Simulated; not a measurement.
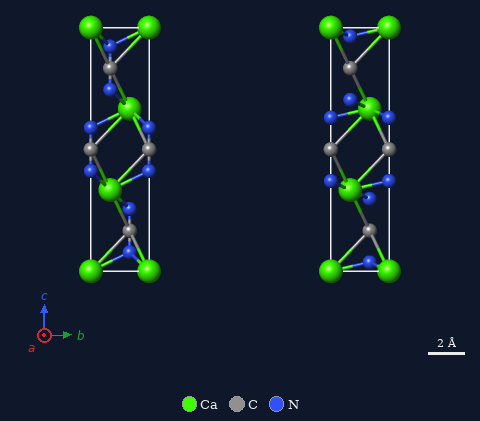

Two geometries of a crystal of CaCN2 (set up in R-3m), drawn at one scale. One is the start of a relaxation, the other its converged end. The picture is a ball-and-stick view of the conventional cell (3 times the calculation's cell), seen along the a axis. Lengths and directions refer to the drawn axes.

Level of theory: DFT PBE+D3(BJ), scalar-relativistic, plane waves, PAW. Settings: plane-wave cutoff 420 eV; k-point mesh 9 × 9 × 9; occupations gaussian; smearing width 0.02 eV; no spin polarisation; atoms relaxed in a fixed cell; force threshold 0.01 eV/Å; at most 40 steps.

Which geometry has the lower energy?

The left one is the relaxed one. Case: the database's cell, atoms relaxed. The largest moves, 0.57 Å, are those of N atoms. Ca and C stay in place. The cell stays as it was. Near-neighbour distances that change, for instance: C–N 1.798 → 1.231 Å, Ca–N 2.260 → 2.450 Å. New near contacts form: C–N (1.80 → 1.23 Å). Bond angles that change, for instance: Ca–N–Ca 115.1° → 102.2°, N–Ca–N 115.1° → 102.2°, N–Ca–N 64.9° → 77.8°. The space group stays R-3m (No. 166). The energy falls by 9.897 eV per cell of the calculation in 5 accepted moves (6 points after the start). Largest force component: 9.1 eV/Å at the start, 0.0042 eV/Å at the end. 1 step only repeated the SCF at the same geometry. Cost: 25 s on 1 thread of Arm Neoverse V2, with other jobs on the host, peak memory 0.39 GiB.
